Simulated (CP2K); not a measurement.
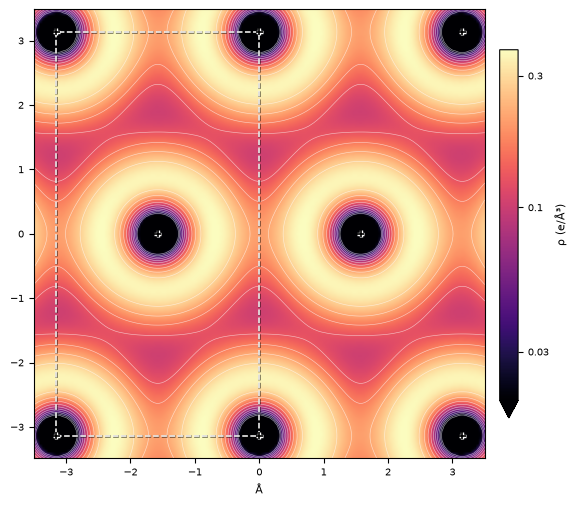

The valence pseudo-density on a plane through atoms (crosses mark nuclei in the plane).

Method: CP2K 2026.2, Kohn-Sham DFT of a periodic cell, PBE, GTH-PBE with UZH-TZVP basis.

Candidates:
A. PtSe$_{2}$, a = 3.72 Å, b = 3.72 Å, c = 5.06 Å, α = 90.00°, β = 90.00°, γ = 120.00°. Space group P-3m1; not relaxed (largest force 0.7 eV/Å); computed pressure about 9 GPa in this cell.
B. Ge, a = 4.99 Å, b = 5.30 Å, c = 2.87 Å, α = 90.00°, β = 90.00°, γ = 90.00°. Space group Imma; a cell that goes back to a database of computed crystals (as listed there, or changed since), not necessarily the ambient phase; computed pressure about 2 GPa in this cell.
C. Sb, a = 3.15 Å, b = 3.15 Å, c = 5.42 Å, α = 90.00°, β = 90.00°, γ = 90.00°. Space group I4/mmm; a cell that goes back to a database of computed crystals (as listed there, or changed since), not necessarily the ambient phase; computed pressure about 3 GPa in this cell.

**Which candidate gave the map?**

Candidate C: Sb on the (011) plane of the conventional cell, which holds Sb. Sb–Sb (3.15 Å): ρ at the midpoint is about 0.21 e/Å³.

Cost: 3 timed runs behind this (PBE single point) took 20 to 68 s of wall time each, on one thread of Intel Xeon Platinum 8488C (Sapphire Rapids) or Intel Xeon at 2.7 GHz. Launch command of the longest: `OMP_NUM_THREADS=1 cp2k.psmp -i ptse2_scf.inp -o ptse2_scf.out`. The hosts were shared with other jobs.
